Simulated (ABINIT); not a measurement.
Run report: SnSe₂, geometry relaxation (part 3 of 3)

Continued. System: SnSe₂ (3 atoms in the cell). Method: Kohn-Sham DFT of a periodic cell, PBEsol, JTH PAW PBE v2.0, no spin polarisation (ABINIT 10.8.3); cutoff 598.65 eV, 8×8×5 k-mesh, fermi-dirac of 0.05 eV. The structure derives from an entry of the Crystallography Open Database.

Geometry of the input (Å; fractional positions):
```
3.8110  0.0000  0.0000
-1.9055  3.3004  0.0000
0.0000  0.0000  6.1360
Sn 0.0000  0.0000  0.0000
Se 0.6667  0.3333  0.7510
Se 0.3333  0.6667  0.2490
```

The program's output, continued:
```
--- !ResultsGS
iteration_state: {dtset: 1, itime: 5, icycle: 1, }
comment   : Summary of ground state results
lattice_vectors:
- [  7.2167426,   0.0000000,   0.0000000, ]
- [ -3.6083713,   6.2498825,   0.0000000, ]
- [  0.0000000,   0.0000000,  11.7202429, ]
lattice_lengths: [   7.21674,    7.21674,   11.72024, ]
lattice_angles: [ 90.000,  90.000, 120.000, ] # degrees, (23, 13, 12)
lattice_volume:   5.2862741E+02
convergence: {deltae:  7.191E-12, res2:  5.025E-10, residm:  4.414E-06, diffor: null, }
etotal    :  -8.89150507E+01
entropy   :   0.00000000E+00
fermie    :   7.16512165E-02
cartesian_stress_tensor: # hartree/bohr^3
- [  4.09644810E-06,   0.00000000E+00,   0.00000000E+00, ]
- [  0.00000000E+00,   4.09644781E-06,   0.00000000E+00, ]
- [  0.00000000E+00,   0.00000000E+00,   6.73012653E-06, ]
pressure_GPa:  -1.4635E-01
xred      :
- [  8.1434E-29,  -1.2995E-27,   0.0000E+00, Sn]
- [  6.6667E-01,   3.3333E-01,   7.4393E-01, Se]
- [  3.3333E-01,   6.6667E-01,   2.5607E-01, Se]
cartesian_forces: # hartree/bohr
- [ -9.94962355E-29,  -2.87220892E-28,  -0.00000000E+00, ]
- [ -3.97984942E-28,   5.74441784E-29,   2.09065365E-04, ]
- [  4.97481178E-28,   2.29776713E-28,  -2.09065365E-04, ]
force_length_stats: {min:   3.03966020E-28, max:   2.09065365E-04, mean:   1.39376910E-04, }
...

 Integrated electronic density in atomic spheres:
 ------------------------------------------------
 Atom  Sphere_radius  Integrated_density
    1        2.51086         11.87624250
    2        2.21132          3.90906588
    3        2.21132          3.90906588

---OUTPUT-----------------------------------------------------------------------

 Cartesian coordinates (xcart) [bohr]
  5.27667601940201E-27 -8.12156567777529E-27  0.00000000000000E+00
  3.60837132359816E+00  2.08329415505296E+00  8.71904708968160E+00
  1.44931724548267E-17  4.16658831010591E+00  3.00119577427712E+00
 Reduced coordinates (xred)
  8.14339540581779E-29 -1.29947494581706E-27  0.00000000000000E+00
  6.66666666666667E-01  3.33333333333333E-01  7.43930581549108E-01
  3.33333333333333E-01  6.66666666666667E-01  2.56069418450892E-01
 Cartesian forces (fcart) [Ha/bohr]; max,rms= 2.09065E-04 9.85544E-05 (free atoms)
 -9.94962355285676E-29 -2.87220891823704E-28 -0.00000000000000E+00
 -3.97984942114270E-28  5.74441783647408E-29  2.09065365084411E-04
  4.97481177642838E-28  2.29776713458963E-28 -2.09065365084411E-04
 Gradient of E wrt nuclear positions in reduced coordinates (gred)
  7.18038726174503E-28  1.43607745234901E-27  0.00000000000000E+00
  2.87215490469801E-27 -1.79509681543626E-27 -2.45029685323150E-03
 -3.59019363087252E-27  3.59019363087252E-28  2.45029685323150E-03
 Scale of Primitive Cell (acell) [bohr]
  7.21674264719632E+00  7.21674264729357E+00  1.17202428639587E+01
 Real space primitive translations (rprimd) [bohr]
  7.21674264719632E+00  0.00000000000000E+00  0.00000000000000E+00
 -3.60837132359816E+00  6.24988246515887E+00  0.00000000000000E+00
  0.00000000000000E+00  0.00000000000000E+00  1.17202428639587E+01
 Unitary Cell Volume (ucvol) [Bohr^3]=  5.28627411869761E+02
 Angles (23,13,12)= [degrees]
  9.00000000000000E+01  9.00000000000000E+01  1.19999999999554E+02
 Lengths [Bohr]
  7.21674264719632E+00  7.21674264729357E+00  1.17202428639587E+01
 Stress tensor in cartesian coordinates (strten) [Ha/bohr^3]
  4.09644810127341E-06  0.00000000000000E+00  0.00000000000000E+00
  0.00000000000000E+00  4.09644780650746E-06  0.00000000000000E+00
  0.00000000000000E+00  0.00000000000000E+00  6.73012653465421E-06
 Total energy (etotal) [Ha]= -8.89150507428383E+01

 Difference of energy with previous step (new-old):
           Absolute (Ha)=-3.92142E-05
           Relative     =-4.41030E-07

--- Iteration: ( 6/60) Internal Cycle: (1/1)
--------------------------------------------------------------------------------

---SELF-CONSISTENT-FIELD CONVERGENCE--------------------------------------------

--- !BeginCycle
iteration_state: {dtset: 1, itime: 6, icycle: 1, }
solver: {iscf: 17, nstep: 100, nline: 4, wfoptalg: 10, }
tolerances: {tolvrs: 1.00E-09, }
...

     iter   Etot(hartree)      deltaE(h)  residm     nres2
 ETOT  1  -88.915623272193    -8.892E+01 2.008E-02 1.174E-01
 ETOT  2  -88.915063823568     5.594E-04 4.988E-06 7.147E-03
 ETOT  3  -88.915056666146     7.157E-06 1.562E-06 2.394E-03
 ETOT  4  -88.915054519286     2.147E-06 2.190E-06 7.909E-05
 ETOT  5  -88.915055068460    -5.492E-07 3.234E-07 2.894E-05
 ETOT  6  -88.915055243933    -1.755E-07 8.778E-07 2.520E-06
 ETOT  7  -88.915055268222    -2.429E-08 6.228E-07 4.403E-07
 ETOT  8  -88.915055273764    -5.543E-09 5.527E-07 1.904E-08
 ETOT  9  -88.915055274177    -4.122E-10 5.448E-07 1.520E-08
 ETOT 10  -88.915055274171     5.372E-12 3.684E-07 4.759E-09
 ETOT 11  -88.915055274169     2.515E-12 4.880E-07 4.341E-11

 At SCF step   11       nres2   =  4.34E-11 < tolvrs=  1.00E-09 =>converged.

 Cartesian components of stress tensor (hartree/bohr^3)
  sigma(1 1)= -1.18522241E-06  sigma(3 2)=  0.00000000E+00
  sigma(2 2)= -1.18522271E-06  sigma(3 1)=  0.00000000E+00
  sigma(3 3)=  3.20472787E-06  sigma(2 1)=  0.00000000E+00

--- !ResultsGS
iteration_state: {dtset: 1, itime: 6, icycle: 1, }
comment   : Summary of ground state results
lattice_vectors:
- [  7.2102401,   0.0000000,   0.0000000, ]
- [ -3.6051200,   6.2442511,   0.0000000, ]
- [  0.0000000,   0.0000000,  11.7018424, ]
lattice_lengths: [   7.21024,    7.21024,   11.70184, ]
lattice_angles: [ 90.000,  90.000, 120.000, ] # degrees, (23, 13, 12)
lattice_volume:   5.2684677E+02
convergence: {deltae:  2.515E-12, res2:  4.341E-11, residm:  4.880E-07, diffor: null, }
etotal    :  -8.89150553E+01
entropy   :   0.00000000E+00
fermie    :   7.27410390E-02
cartesian_stress_tensor: # hartree/bohr^3
- [ -1.18522241E-06,   0.00000000E+00,   0.00000000E+00, ]
- [  0.00000000E+00,  -1.18522271E-06,   0.00000000E+00, ]
- [  0.00000000E+00,   0.00000000E+00,   3.20472787E-06, ]
pressure_GPa:  -8.1818E-03
xred      :
- [ -1.0329E-28,  -1.5120E-27,   0.0000E+00, Sn]
- [  6.6667E-01,   3.3333E-01,   7.4354E-01, Se]
- [  3.3333E-01,   6.6667E-01,   2.5646E-01, Se]
cartesian_forces: # hartree/bohr
- [ -4.97929834E-29,   8.62439771E-29,  -1.12937726E-21, ]
- [  9.95859667E-29,   3.44975908E-28,   1.97647462E-05, ]
- [ -4.97929834E-29,  -4.31219885E-28,  -1.97647462E-05, ]
force_length_stats: {min:   1.12937726E-21, max:   1.97647462E-05, mean:   1.31764974E-05, }
...

 Integrated electronic density in atomic spheres:
 ------------------------------------------------
 Atom  Sphere_radius  Integrated_density
    1        2.51086         11.87534153
    2        2.21132          3.90833646
    3        2.21132          3.90833646

---OUTPUT-----------------------------------------------------------------------

 Cartesian coordinates (xcart) [bohr]
  4.70618689221725E-27 -9.44133747364432E-27  0.00000000000000E+00
  3.60512002669631E+00  2.08141701791143E+00  8.70077651160508E+00
 -2.81445978622538E-16  4.16283403582286E+00  3.00106588888480E+00
 Reduced coordinates (xred)
 -1.03293626021927E-28 -1.51200478526533E-27  0.00000000000000E+00
  6.66666666666667E-01  3.33333333333333E-01  7.43539026917747E-01
  3.33333333333333E-01  6.66666666666667E-01  2.56460973082253E-01
 Cartesian forces (fcart) [Ha/bohr]; max,rms= 1.97647E-05 9.31719E-06 (free atoms)
 -4.97929833720755E-29  8.62439770593173E-29 -1.12937726300573E-21
  9.95859667441509E-29  3.44975908237269E-28  1.97647461678059E-05
 -4.97929833720755E-29 -4.31219885296587E-28 -1.97647461678059E-05
 Gradient of E wrt nuclear positions in reduced coordinates (gred)
  3.59019363087252E-28 -7.18038726174503E-28  1.32157947423897E-20
 -7.18038726174503E-28 -1.79509681543626E-27 -2.31283944741351E-04
  3.59019363087252E-28  2.51313554161076E-27  2.31283944741351E-04
 Scale of Primitive Cell (acell) [bohr]
  7.21024005339263E+00  7.21024005348980E+00  1.17018424004899E+01
 Real space primitive translations (rprimd) [bohr]
  7.21024005339263E+00  0.00000000000000E+00  0.00000000000000E+00
 -3.60512002669631E+00  6.24425105373428E+00  0.00000000000000E+00
  0.00000000000000E+00  0.00000000000000E+00  1.17018424004899E+01
 Unitary Cell Volume (ucvol) [Bohr^3]=  5.26846773463994E+02
 Angles (23,13,12)= [degrees]
  9.00000000000000E+01  9.00000000000000E+01  1.19999999999554E+02
 Lengths [Bohr]
  7.21024005339263E+00  7.21024005348980E+00  1.17018424004899E+01
 Stress tensor in cartesian coordinates (strten) [Ha/bohr^3]
 -1.18522241202706E-06  0.00000000000000E+00  0.00000000000000E+00
  0.00000000000000E+00 -1.18522270859192E-06  0.00000000000000E+00
  0.00000000000000E+00  0.00000000000000E+00  3.20472786535103E-06
 Total energy (etotal) [Ha]= -8.89150552741687E+01

 Difference of energy with previous step (new-old):
           Absolute (Ha)=-4.53133E-06
           Relative     =-5.09625E-08

 At Broyd/MD step   6, gradients are converged :
  max grad (force/stress) = 3.2047E-04 < tolmxf= 5.0000E-04 ha/bohr (free atoms)

================================================================================

 ----iterations are completed or convergence reached----

 Mean square residual over all n,k,spin=   97.350E-11; max=  48.797E-08
 reduced coordinates (array xred) for    3 atoms
      -0.000000000000     -0.000000000000      0.000000000000
       0.666666666667      0.333333333333      0.743539026918
       0.333333333333      0.666666666667      0.256460973082
 rms dE/dt=  1.0903E-04; max dE/dt=  2.3128E-04; dE/dt below (all hartree)
    1       0.000000000000      0.000000000000      0.000000000000
    2      -0.000000000000     -0.000000000000     -0.000231283945
    3       0.000000000000      0.000000000000      0.000231283945

 cartesian coordinates (angstrom) at end:
    1      0.00000000000000    -0.00000000000000     0.00000000000000
    2      1.90774735940347     1.10143845151718     4.60425264397793
    3     -0.00000000000000     2.20287690303436     1.58809567573881

 cartesian forces (hartree/bohr) at end:
    1     -0.00000000000000     0.00000000000000    -0.00000000000000
    2      0.00000000000000     0.00000000000000     0.00001976474617
    3     -0.00000000000000    -0.00000000000000    -0.00001976474617
 frms,max,avg= 9.3171907E-06 1.9764746E-05   0.000E+00  0.000E+00  0.000E+00 h/b

 cartesian forces (eV/Angstrom) at end:
    1     -0.00000000000000     0.00000000000000    -0.00000000000000
    2      0.00000000000000     0.00000000000000     0.00101634411178
    3     -0.00000000000000    -0.00000000000000    -0.00101634411178
 frms,max,avg= 4.7910921E-04 1.0163441E-03   0.000E+00  0.000E+00  0.000E+00 e/A
 length scales=  7.210240053393  7.210240053490 11.701842400490 bohr
              =  3.815494718807  3.815494718858  6.192348319717 angstroms
 Fermi (or HOMO) energy (hartree) =   0.07274   Average Vxc (hartree)=  -0.36082
 Eigenvalues (hartree) for nkpt=  40  k points:
 kpt#   1, nband= 17, wtk=  0.00313, kpt=  0.0000  0.0000  0.0000 (reduced coord)
  -0.71567   -0.71567   -0.71442   -0.71393   -0.71393   -0.44702   -0.38668   -0.16973
   0.04097    0.04097    0.05057    0.05057    0.05603    0.09467    0.17141    0.23112
   0.23112
      occupation numbers for kpt#   1
   2.00000    2.00000    2.00000    2.00000    2.00000    2.00000    2.00000    2.00000
   2.00000    2.00000    1.99999    1.99999    1.99978    0.00001    0.00000    0.00000
   0.00000
 prteigrs : prtvol=0 or 1, do not print more k-points.

--- !EnergyTerms
iteration_state     : {dtset: 1, itime: 6, icycle: 1, }
comment             : Components of total free energy in Hartree
kinetic             :  1.85825379432252E+01
hartree             :  3.60048580885776E+01
xc                  : -1.93018613787920E+01
Ewald energy        : -5.64809169245949E+01
psp_core            :  4.34827600836567E+00
local_psp           : -9.43231884167283E+01
PAW spherical_terms :  2.22552461919017E+01
internal            : -8.89150484880450E+01
'-kT*entropy'       : -5.34105169604552E-06
total_energy        : -8.89150538290967E+01
total_energy_eV     : -2.41950187282574E+03
...

--- !EnergyTermsDC
iteration_state     : {dtset: 1, itime: 6, icycle: 1, }
comment             : '"Double-counting" decomposition of free energy'
band_energy         : -9.20139905774546E+00
Ewald energy        : -5.64809169245949E+01
psp_core            :  4.34827600836567E+00
xc_dc               : -4.35721822253891E+01
PAW spherical_terms :  1.59911722662468E+01
internal            : -8.89150499331170E+01
'-kT*entropy'       : -5.34105169604552E-06
total_energy_dc     : -8.89150552741687E+01
total_energy_dc_eV  : -2.41950191214815E+03
...

--- !EnergyTermsWithPAWCore
iteration_state     : {dtset: 1, itime: 6, icycle: 1, }
comment             : 'Components of total free energy, including PAW core contributions'
Total energy        : -1.10315426065624E+04
Total energy DC     : -1.10315426080075E+04
Total energy (eV)   : -3.00183566756165E+05
Total energy DC (eV): -3.00183566795488E+05
...

 rms coord change=  3.5171E-03   atom, delta coord (reduced):
     1       -0.000000000000     -0.000000000000      0.000000000000
     2        0.000000000000      0.000000000000     -0.007460973253
     3        0.000000000000      0.000000000000      0.007460973253

 Cartesian components of stress tensor (hartree/bohr^3)
  sigma(1 1)= -1.18522241E-06  sigma(3 2)=  0.00000000E+00
  sigma(2 2)= -1.18522271E-06  sigma(3 1)=  0.00000000E+00
  sigma(3 3)=  3.20472787E-06  sigma(2 1)=  0.00000000E+00

-Cartesian components of stress tensor (GPa)         [Pressure= -8.1818E-03 GPa]
- sigma(1 1)= -3.48704473E-02  sigma(3 2)=  0.00000000E+00
- sigma(2 2)= -3.48704560E-02  sigma(3 1)=  0.00000000E+00
- sigma(3 3)=  9.42863490E-02  sigma(2 1)=  0.00000000E+00

== END DATASET(S) ==============================================================
================================================================================

 -outvars: echo values of variables after computation  --------
            acell      7.2102400534E+00  7.2102400535E+00  1.1701842400E+01 Bohr
           etotal     -8.8915055274E+01
            fcart     -4.9792983372E-29  8.6243977059E-29 -1.1293772630E-21
                       9.9585966744E-29  3.4497590824E-28  1.9764746168E-05
                      -4.9792983372E-29 -4.3121988530E-28 -1.9764746168E-05
            rprim      1.0000000000E+00  0.0000000000E+00  0.0000000000E+00
                      -4.9999999999E-01  8.6602540379E-01  0.0000000000E+00
                       0.0000000000E+00  0.0000000000E+00  1.0000000000E+00
           strten     -1.1852224120E-06 -1.1852227086E-06  3.2047278654E-06
                       0.0000000000E+00  0.0000000000E+00  0.0000000000E+00
           xangst      2.4904068519E-27 -4.9961406281E-27  0.0000000000E+00
                       1.9077473594E+00  1.1014384515E+00  4.6042526440E+00
                      -1.4893479789E-16  2.2028769030E+00  1.5880956757E+00
             xred     -1.0329362602E-28 -1.5120047853E-27  0.0000000000E+00
                       6.6666666667E-01  3.3333333333E-01  7.4353902692E-01
                       3.3333333333E-01  6.6666666667E-01  2.5646097308E-01
 Calculation completed.
```

Trajectory as extended XYZ (Å, eV, eV/Å), 6 frames, from step=0 to step=5:
```
3
Lattice="3.8110 0.0000 0.0000 -1.9055 3.3004 0.0000 0.0000 0.0000 6.1360" Properties=species:S:1:pos:R:3:forces:R:3 step=0 energy=-2419.46528
Sn    0.0000    0.0000    0.0000    0.0000   0.0000   0.0000
Se    1.9055    1.1001    4.6081    0.0000   0.0000  -0.6074
Se    0.0000    2.2003    1.5279    0.0000   0.0000   0.6074
3
Lattice="3.8184 0.0000 0.0000 -1.9092 3.3068 0.0000 0.0000 0.0000 6.1597" Properties=species:S:1:pos:R:3:forces:R:3 step=1 energy=-2419.48097
Sn    0.0000    0.0000    0.0000    0.0000   0.0000   0.0000
Se    1.9092    1.1023    4.6196    0.0000   0.0000  -0.4569
Se    0.0000    2.2046    1.5400    0.0000   0.0000   0.4569
3
Lattice="3.8327 0.0000 0.0000 -1.9163 3.3192 0.0000 0.0000 0.0000 6.2162" Properties=species:S:1:pos:R:3:forces:R:3 step=2 energy=-2419.49994
Sn    0.0000    0.0000    0.0000    0.0000   0.0000   0.0000
Se    1.9163    1.1064    4.6410    0.0000   0.0000  -0.0706
Se    0.0000    2.2128    1.5752    0.0000   0.0000   0.0706
3
Lattice="3.8298 0.0000 0.0000 -1.9149 3.3167 0.0000 0.0000 0.0000 6.2153" Properties=species:S:1:pos:R:3:forces:R:3 step=3 energy=-2419.50072
Sn    0.0000    0.0000    0.0000    0.0000   0.0000   0.0000
Se    1.9149    1.1056    4.6353    0.0000   0.0000  -0.0340
Se    0.0000    2.2112    1.5800    0.0000   0.0000   0.0340
3
Lattice="3.8189 0.0000 0.0000 -1.9095 3.3073 0.0000 0.0000 0.0000 6.2021" Properties=species:S:1:pos:R:3:forces:R:3 step=4 energy=-2419.50179
Sn    0.0000    0.0000    0.0000    0.0000   0.0000   0.0000
Se    1.9095    1.1024    4.6139    0.0000   0.0000   0.0108
Se    0.0000    2.2049    1.5882    0.0000   0.0000  -0.0108
3
Lattice="3.8155 0.0000 0.0000 -1.9077 3.3043 0.0000 0.0000 0.0000 6.1923" Properties=species:S:1:pos:R:3:forces:R:3 step=5 energy=-2419.50191
Sn    0.0000    0.0000    0.0000    0.0000   0.0000   0.0000
Se    1.9077    1.1014    4.6043    0.0000   0.0000   0.0010
Se    0.0000    2.2029    1.5881    0.0000   0.0000  -0.0010
```

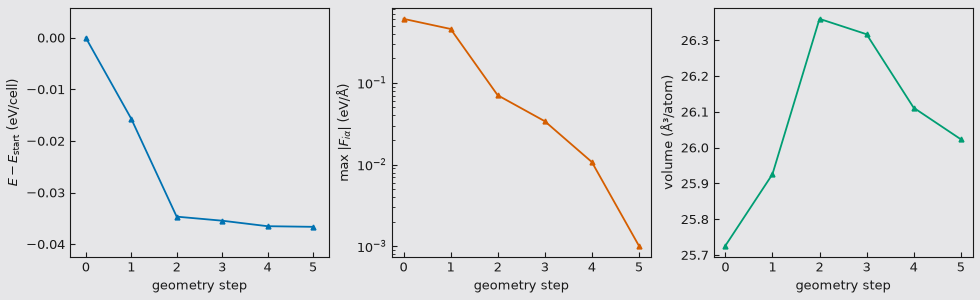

*Progress of the relaxation, step by step (steps are counted from 0).*

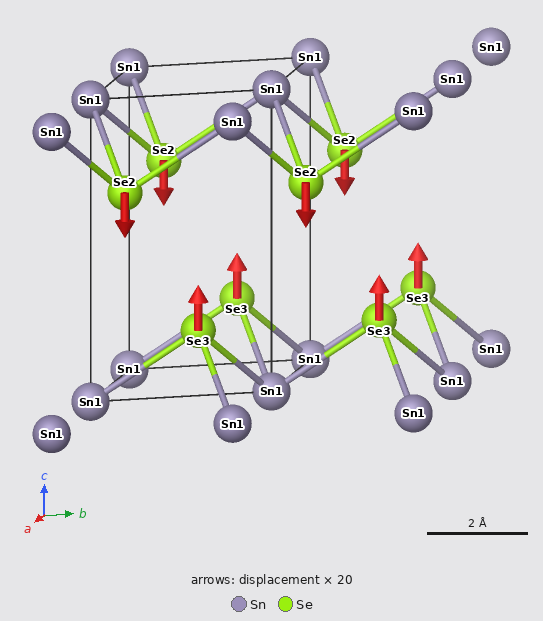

*The starting structure with the displacements (without the part carried along by the change of the cell) as red arrows, magnified 20 times (ball-and-stick view of the cell of the calculation, repeated 2 × 2 × 1, seen slightly off an axis).*

The largest moves relative to the cell, 0.046 Å, are those of Se2 and Se3. Sn stays in place. Cell: a = b 3.811 → 3.815 Å (+0.1 %), c 6.136 → 6.192 Å (+0.9 %). Volume +1.2 %. Among the contacts that change: Sn1–Se2 2.679 → 2.716 Å. The space group stays P-3m1 (No. 164). Over 5 geometry steps the energy falls by 36.6 meV per cell of the calculation. Largest force component: 0.61 eV/Å at the start, 0.001 eV/Å at the end. (Atoms are counted from 1 in the order of the input.)

Command: `abinit run.abi > log 2>&1`.
